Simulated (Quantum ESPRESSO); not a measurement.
**SnS2: 7 runs along one coordinate**

System: SnS2 (P-3m1, 3 atoms in the cell).
Method: Kohn-Sham DFT of a periodic cell, PBEsol, PseudoDojo 0.4.1 SR PBEsol standard, no spin polarisation (Quantum ESPRESSO 7.5).

The 7 runs differ only in the geometry, by an even scaling of the cell at fixed fractional positions. The structure derives from an entry of the Crystallography Open Database.

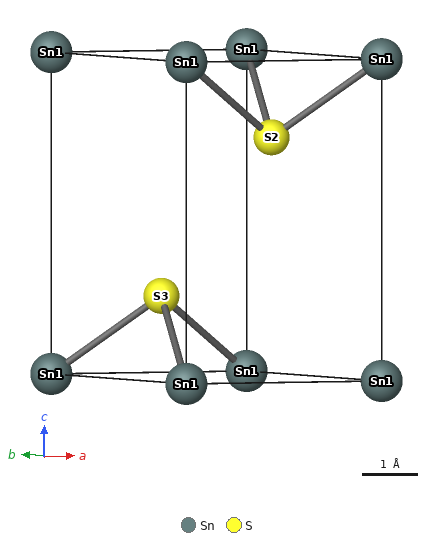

Figure 1. The structure of run 4 (ball-and-stick view of the cell of the calculation, seen at an oblique angle; atoms are numbered from 1 in the order of the input).

**The input of run 4**
```
&CONTROL
  calculation = 'scf'
  prefix = 'pwscf'
  outdir = './tmp'
  pseudo_dir = './pseudo'
  tprnfor = .true.
  tstress = .true.
  disk_io = 'low'
/
&SYSTEM
  ibrav = 0
  celldm(1) = 8
  nat = 3
  ntyp = 2
  ecutwfc = 72
  nbnd = 20
  occupations = 'smearing'
  smearing = 'fd'
  degauss = 0.00367493
/
&ELECTRONS
  conv_thr = 6d-10
  electron_maxstep = 120
  mixing_beta = 0.5
/
ATOMIC_SPECIES
Sn   118.7100 Sn.upf
S     32.0600 S.upf
CELL_PARAMETERS alat
  0.8595891709391   0.0000000000000   0.0000000000000
 -0.4297945854696   0.7444260588580   0.0000000000000
  0.0000000000000   0.0000000000000   1.3861141124130
ATOMIC_POSITIONS crystal
Sn     0.0000000000    0.0000000000    0.0000000000
S      0.6666666667    0.3333333333    0.7500000000
S      0.3333333333    0.6666666667    0.2500000000
K_POINTS automatic
8 8 5 0 0 0
```

**File bands.in of run 4**
```
&CONTROL
  calculation = 'bands'
  prefix = 'pwscf'
  outdir = './tmp'
  pseudo_dir = './pseudo'
  disk_io = 'low'
  verbosity = 'high'
/
&SYSTEM
  ibrav = 0
  celldm(1) = 8
  nat = 3
  ntyp = 2
  ecutwfc = 72
  nbnd = 20
  occupations = 'smearing'
  smearing = 'fd'
  degauss = 0.00367493
/
&ELECTRONS
  conv_thr = 1d-08
  electron_maxstep = 120
  mixing_beta = 0.5
  diago_full_acc = .true.
  startingwfc = 'random'
/
ATOMIC_SPECIES
Sn   118.7100 Sn.upf
S     32.0600 S.upf
CELL_PARAMETERS alat
  0.8595891709391   0.0000000000000   0.0000000000000
 -0.4297945854696   0.7444260588580   0.0000000000000
  0.0000000000000   0.0000000000000   1.3861141124130
ATOMIC_POSITIONS crystal
Sn     0.0000000000    0.0000000000    0.0000000000
S      0.6666666667    0.3333333333    0.7500000000
S      0.3333333333    0.6666666667    0.2500000000
K_POINTS crystal
60
 0.0000000000  0.0000000000  0.0000000000 1
 0.0714285714  0.0000000000  0.0000000000 1
 0.1428571429  0.0000000000  0.0000000000 1
 0.2142857143  0.0000000000  0.0000000000 1
 0.2857142857  0.0000000000  0.0000000000 1
 0.3571428571  0.0000000000  0.0000000000 1
 0.4285714286  0.0000000000  0.0000000000 1
 0.5000000000  0.0000000000  0.0000000000 1
 0.4583333333  0.0833333333  0.0000000000 1
 0.4166666667  0.1666666667  0.0000000000 1
 0.3750000000  0.2500000000  0.0000000000 1
 0.3333333333  0.3333333333  0.0000000000 1
 0.2962962963  0.2962962963  0.0000000000 1
 0.2592592593  0.2592592593  0.0000000000 1
 0.2222222222  0.2222222222  0.0000000000 1
 0.1851851852  0.1851851852  0.0000000000 1
 0.1481481481  0.1481481481  0.0000000000 1
 0.1111111111  0.1111111111  0.0000000000 1
 0.0740740741  0.0740740741  0.0000000000 1
 0.0370370370  0.0370370370  0.0000000000 1
 0.0000000000  0.0000000000  0.0000000000 1
 0.0000000000  0.0000000000  0.1250000000 1
 0.0000000000  0.0000000000  0.2500000000 1
 0.0000000000  0.0000000000  0.3750000000 1
 0.0000000000  0.0000000000  0.5000000000 1
 0.0625000000  0.0000000000  0.5000000000 1
 0.1250000000  0.0000000000  0.5000000000 1
 0.1875000000  0.0000000000  0.5000000000 1
 0.2500000000  0.0000000000  0.5000000000 1
 0.3125000000  0.0000000000  0.5000000000 1
 0.3750000000  0.0000000000  0.5000000000 1
 0.4375000000  0.0000000000  0.5000000000 1
 0.5000000000  0.0000000000  0.5000000000 1
 0.4666666667  0.0666666667  0.5000000000 1
 0.4333333333  0.1333333333  0.5000000000 1
 0.4000000000  0.2000000000  0.5000000000 1
 0.3666666667  0.2666666667  0.5000000000 1
 0.3333333333  0.3333333333  0.5000000000 1
 0.3030303030  0.3030303030  0.5000000000 1
 0.2727272727  0.2727272727  0.5000000000 1
 0.2424242424  0.2424242424  0.5000000000 1
 0.2121212121  0.2121212121  0.5000000000 1
 0.1818181818  0.1818181818  0.5000000000 1
 0.1515151515  0.1515151515  0.5000000000 1
 0.1212121212  0.1212121212  0.5000000000 1
 0.0909090909  0.0909090909  0.5000000000 1
 0.0606060606  0.0606060606  0.5000000000 1
 0.0303030303  0.0303030303  0.5000000000 1
 0.0000000000  0.0000000000  0.5000000000 1
 0.5000000000  0.0000000000  0.5000000000 1
 0.5000000000  0.0000000000  0.4000000000 1
 0.5000000000  0.0000000000  0.3000000000 1
 0.5000000000  0.0000000000  0.2000000000 1
 0.5000000000  0.0000000000  0.1000000000 1
 0.5000000000  0.0000000000  0.0000000000 1
 0.3333333333  0.3333333333  0.0000000000 1
 0.3333333333  0.3333333333  0.1250000000 1
 0.3333333333  0.3333333333  0.2500000000 1
 0.3333333333  0.3333333333  0.3750000000 1
 0.3333333333  0.3333333333  0.5000000000 1
```

Command:
```bash
OMP_NUM_THREADS=1 pw.x -in pw.in > pw.out
OMP_NUM_THREADS=1 pw.x -in bands.in > bands.out
```

Lattice vectors (Å) and fractional positions of run 4:
```
   3.639000    0.000000    0.000000
  -1.819500    3.151466    0.000000
   0.000000    0.000000    5.868000
Sn  0.000000  0.000000  0.000000
S   0.666667  0.333333  0.750000
S   0.333333  0.666667  0.250000
```

Run 5 has the same physical settings and fractional positions; its lattice vectors (Å) are:
```
   3.663100    0.000000    0.000000
  -1.831550    3.172338    0.000000
   0.000000    0.000000    5.906862
```

**Results, with one run withheld**

```tsv
run	volume per atom (Å³)	free energy per atom, from the lowest run given (meV)	pressure (GPa)	gap on the mesh (eV)
1	21.086	36.85	7.65	1.48
2	21.535	18.67	5.35	1.44
3	21.983	6.61	3.29	1.39
4	22.432	0.00	1.45	1.35
5	22.880	?	?	?
6	23.329	0.89	−1.66	1.27
7	23.778	7.39	−2.98	1.23
```

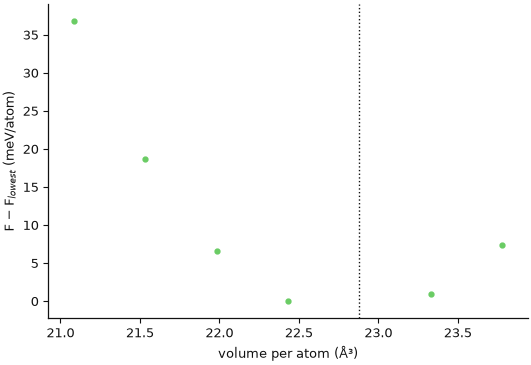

Figure 2. Free energy per atom of the runs given; the dotted line marks run 5.

Estimate the energy of run 5 from the others.

A cubic polynomial in V^(−2/3) (the Birch–Murnaghan form), fitted to the 6 runs given, misses them by at most 0.01 meV per atom. With x = V^(−2/3) − 0.12613 Å⁻², it reads F = 1.1266 + 3115.4 x + 8.4478e+05 x² + 2.5056e+06 x³ (meV per atom). At run 5 it gives −1.73 meV per atom, and the run itself gives −1.73. The slope of the fit gives a pressure −dF/dV of −0.18 GPa there, and the run prints −0.20 GPa. The fit has its minimum at 22.827 Å³ per atom, where V d²F/dV² gives 80 GPa. Cell shape and fractional positions are held, so this is the stiffness under even scaling; the relaxed bulk modulus wasn't computed and can be far lower in a crystal of layers, chains or molecules like this one. The gap on the mesh goes, without turning, from 1.48 eV in run 1 to 1.23 eV in run 7; run 5 has 1.31 eV. These are gaps of this functional on this mesh, which can miss the band edges; they aren't the measured gap.

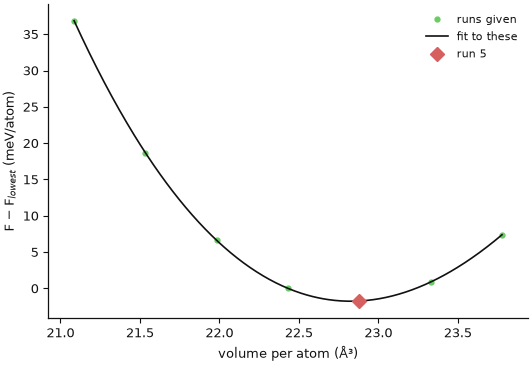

Figure 3. The fit and the withheld run.

**Some lines of the output (run 5)**
```
[...]
     number of k points=    40  Fermi-Dirac smearing, width (Ry)=  0.0037
     total energy              =    -201.39089856 Ry
     total energy              =    -201.41330151 Ry
     total energy              =    -201.41834095 Ry
     total energy              =    -201.41864662 Ry
     total energy              =    -201.41866018 Ry
     total energy              =    -201.41866343 Ry
     total energy              =    -201.41866355 Ry
     total energy              =    -201.41866356 Ry
     the Fermi energy is     7.1313 ev
!    total energy              =    -201.41866356 Ry
     The total energy is F=E-TS. E is the sum of the following terms:
     Computing stress (Cartesian axis) and pressure
          total   stress  (Ry/bohr**3)                   (kbar)     P=       -1.96
```

Wall time of the runs with 3 atoms in the input: PBEsol single point (6 runs), 53 to 63 s each; PBEsol band structure, 2.5 min. They ran on one thread of Arm Neoverse V1. This isn't a like-for-like benchmark. The hosts were shared with other jobs, which can slow a run.
